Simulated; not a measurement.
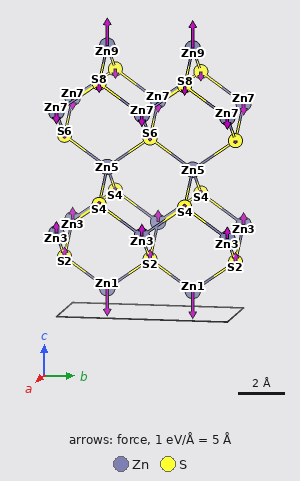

Starting geometry of a slab of composition Zn5S4 (cut from the F-43m phase) with the computed forces as purple arrows. A ball-and-stick model of the 1 × 2 repeat of the cell, outlined in the plane, without the vacuum, seen slightly off an axis.

Case: (1 0 0) slab, atoms relaxed. The slab is the (1 0 0) face of ZnS.

Level of theory: DFT PBEsol, scalar-relativistic, plane waves, PAW. Settings: plane-wave cutoff 420 eV; k-point mesh 7 × 7 × 1; occupations gaussian; smearing width 0.05 eV; no spin polarisation; dipole correction; atoms relaxed in a fixed cell; force threshold 0.02 eV/Å; at most 60 steps.

What follows when this structure is relaxed?

It isn't relaxed: the largest force vector, on Zn atoms, is 0.25 eV/Å. The final displacements follow the starting forces only in part (cosine between the two patterns 0.67). After 2 accepted moves (3 points after the start) the energy has fallen by 16.3 meV per cell of the calculation. The largest force component goes from 0.25 to 0.0053 eV/Å. 1 step only repeated the SCF at the same geometry. The largest moves relative to the structure's centre, 0.078 Å, are those of Zn1 and Zn9. Zn9 goes along the normal (+c). Largest moves by element: Zn 0.078 Å, S 0.029 Å. The cell doesn't change. Among the contacts that change: S8–Zn9 2.319 → 2.348 Å, S2–Zn3 2.319 → 2.334 Å.

Time and hardware: the PBEsol relaxation behind this (9 atoms in its input) took 68 s (wall time) on one thread of AMD EPYC 9R45 (Zen 5), with a peak memory of 0.68 GiB. The command was `dft run input.yaml --threads 1 --pin off --max-ram 2560MiB --backend cpu --events-out ev --progress --plain --runs-dir out`. The host was shared with other jobs. The program was a development build.
